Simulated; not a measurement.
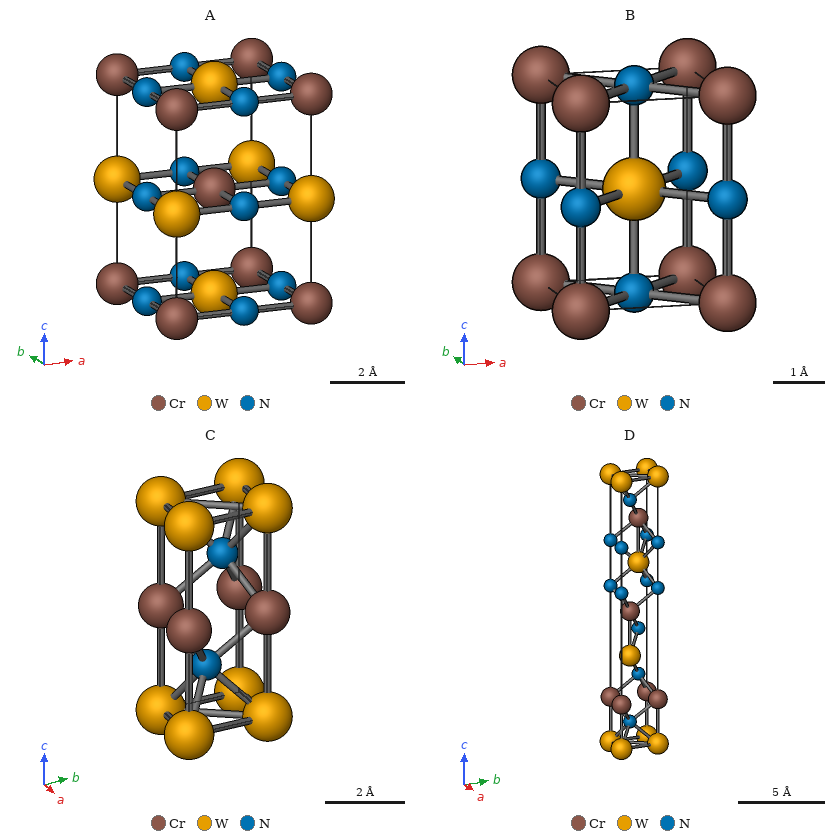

Four structures of CrWN2, each relaxed to rest (conventional cells in solid outline, small ones repeated, each panel with its own scale). Method: DFT PBE, scalar-relativistic, plane waves, PAW, with collinear spins.

**Name the structure in each panel.**

A: 8 atoms a cell on a body-centred tetragonal lattice, I4/mmm; B: 4 atoms a cell on a primitive tetragonal lattice, P4/mmm; C: 4 atoms a cell on a primitive hexagonal lattice, P-3m1; D: 12 atoms a cell on a rhombohedral (trigonal R) lattice, R3m.

**Which of these is lowest in energy, and how far above it do the others lie?**

C, then D (+32 meV/atom), B (+223 meV/atom) and A (+330 meV/atom), energies at zero smearing.

**Collect the results in a table.**

| panel | structure | E − E(lowest) (meV/atom) | volume (Å³/atom) | gap (eV) |
| --- | --- | --- | --- | --- |
| C | P-3m1 | 0 | 9.2 | metal |
| D | R3m | 32 | 9.6 | metal |
| B | P4/mmm | 223 | 9.7 | metal |
| A | I4/mmm | 330 | 11.8 | metal |

Some of these may be structure types tried for this composition rather than known phases, and the most stable form need not be among them. Gaps are taken on the k-mesh, the band path or extra points of each run.

Cost: 4 timed runs behind this (inputs of 4 atoms) took 98 s to 28 min of wall time each, on one thread of Arm Neoverse V2. Launch command: `dft run input.yaml --threads 1 --pin off --max-ram 2560MiB --backend cpu --events-out ev --progress --plain --runs-dir out`. The hosts were shared, so the times are rough. The program was a development build.
